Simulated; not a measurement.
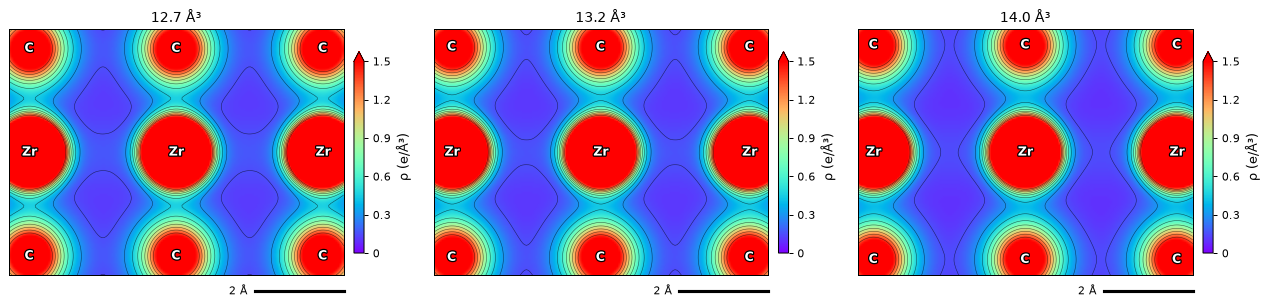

ZrC. The valence charge density (pseudo) of cells scaled evenly to different volumes (given per atom above each panel), on the (11̄0) plane of each (indices in the axes of the cell below), at one length scale and on one colour scale.

Theory: Kohn-Sham DFT of a periodic cell, r2SCAN with rVV10, built-in PAW.

The largest cell:

```
Zr C
1.0
     0.00000    2.41138    2.41138
     2.41138    0.00000    2.41138
     2.41138    2.41138    0.00000
Zr C
1 1
Direct
  0.50000 0.50000 0.50000
  0.00000 0.00000 0.00000
```

| volume (Å³/atom) | Zr–C contact in the plane (Å) | ρ at its midpoint (e/Å³) | pressure (GPa) | 
| --- | --- | --- | --- |
| 12.70 | 2.333 | 0.469 | 5.8 | 
| 13.23 | 2.365 | 0.442 | −3.8 | 
| 13.76 | 2.396 | ? | ? | 
| 14.02 | 2.411 | 0.406 | −15.1 | 

Estimate the missing row, and compare with the calculation.

Over the known rows ln ρ falls by 1.85 per Å of Zr–C distance (a least-squares line), which gives 0.417 e/Å³ at 2.396 Å; the calculation gives 0.418 e/Å³. For the pressure, a straight line in volume between the neighbouring rows gives −11.4 GPa; the calculation gives −11.7, lower because pressure rises ever faster on compression.

Run times: 4 timed runs behind this (inputs of 2 atoms) took 2.2 to 2.8 s of wall time each, on 2 threads of Arm Neoverse V2. Launch command: `dft run input.yaml --threads 2 --pin off --max-ram 5120MiB --backend cpu --events-out ev --progress --plain --runs-dir out`. The hosts were shared, so the times are rough. The program was a development build.
